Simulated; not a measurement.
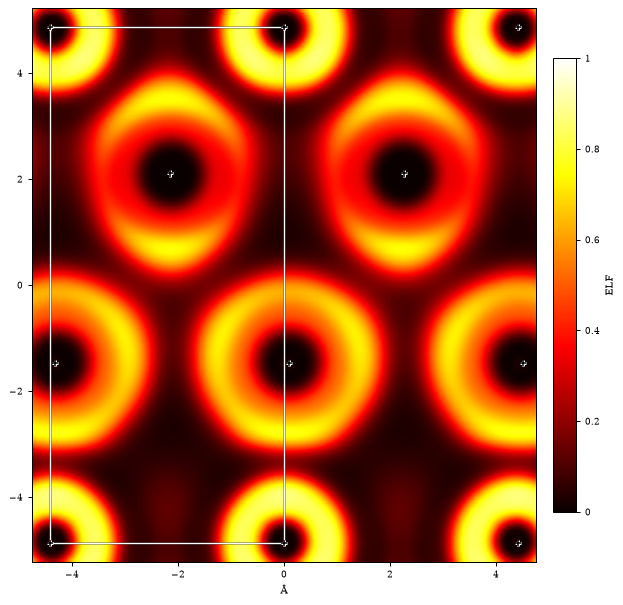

The electron localisation function on a plane through atoms (crosses mark nuclei in the plane).

All numbers below come from Kohn-Sham DFT of a periodic cell, PBEsol, built-in PAW.

Candidates:
A. LaSbTe, a = 4.41 Å, b = 4.41 Å, c = 9.74 Å, α = 90.00°, β = 90.00°, γ = 90.00°. Space group P1; a structure from a database of computed crystals, not necessarily the ambient phase; changed on purpose from its base cell (atoms moved at random by about 0.05 A); not relaxed (largest force 0.5 eV/Å); computed pressure about −3 GPa in this cell.
B. InSe, a = 4.11 Å, b = 5.07 Å, c = 6.18 Å, α = 108.68°, β = 109.42°, γ = 90.00°. Space group P1; a structure from a database of computed crystals, not necessarily the ambient phase; changed on purpose from its base cell (atoms moved at random by about 0.05 A); not relaxed (largest force 0.5 eV/Å).
C. TaN, a = 4.36 Å, b = 4.36 Å, c = 4.36 Å, α = 90.00°, β = 90.00°, γ = 90.00°. Space group Fm-3m; a structure from a database of computed crystals, not necessarily the ambient phase; computed pressure about 3 GPa in this cell.

Which candidate gave the map?

Candidate A: LaSbTe on the (100) plane of the conventional cell, which holds La, Te and Sb.

Time and hardware: 3 timed runs behind this (PBEsol single point; inputs of 2 to 6 atoms) took 2.9 to 46 s of wall time each, on one thread of Intel Xeon at 2.3 GHz. Launch command: `dft run input.yaml --threads 1 --pin off --max-ram 3584MiB --backend cpu --events-out ev --progress --plain --runs-dir out`. The hosts were shared with other jobs. The program was a development build.
